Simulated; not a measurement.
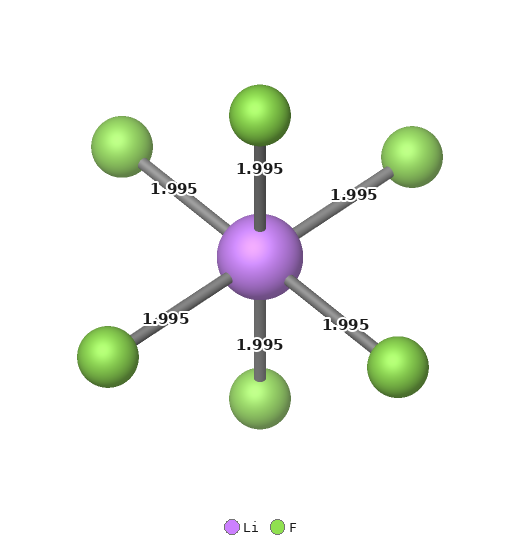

The surroundings of site Li1 (at 0.000, 0.000, 0.000) in LiF (Fm-3m), with bond lengths in Å.

Source of the atomic positions: a calculation's input that goes back to an entry of the Crystallography Open Database (an earlier step may have relaxed or displaced it).

```yaml
crystal:
  lattice:
    - [3.98974, 0.00000, 0.00000]
    - [0.00000, 3.98974, 0.00000]
    - [0.00000, 0.00000, 3.98974]
  atoms:
    - { symbol: Li, position: [0.00000, 0.00000, 0.00000] }
    - { symbol: F, position: [0.50000, 0.00000, 0.00000] }
    - { symbol: Li, position: [0.00000, 0.50000, 0.50000] }
    - { symbol: F, position: [0.50000, 0.50000, 0.50000] }
    - { symbol: Li, position: [0.50000, 0.00000, 0.50000] }
    - { symbol: F, position: [0.00000, 0.00000, 0.50000] }
    - { symbol: Li, position: [0.50000, 0.50000, 0.00000] }
    - { symbol: F, position: [0.00000, 0.50000, 0.00000] }
```

Bond valence s = exp((R0 − d)/b), R0 fitted to published crystal structures with b = 0.37 Å; R0 in Å: Li+–F 1.348.

> Calculate the bond-valence sum of Li1 from the bonds drawn.

6 × 0.174 = 1.04 v.u., against a formal valence of 1: a close match.

> And over the whole structure?

```csv
site,"x, y, z",formal valence,bond-valence sum,difference
Li1,"0.000, 0.000, 0.000",+1,1.08,0.08
F1,"0.500, 0.000, 0.000",−1,1.08,0.08
```

These sums include all anions within 5 Å. The global instability index (root mean square of the differences over all atoms) is 0.08 v.u.: little strain. The cell was not relaxed for this table, and a volume that is off by a few per cent shifts all sums together.

Cost: the HSE06 single point behind this (2 atoms in its input) needed 2.8 s of wall time on 4 threads (processor not recorded). The command was `dft run input.yaml --threads 4 --pin off --max-ram 3686MiB --backend cpu --events-out ev --progress --plain --runs-dir out`. The program was a development build.
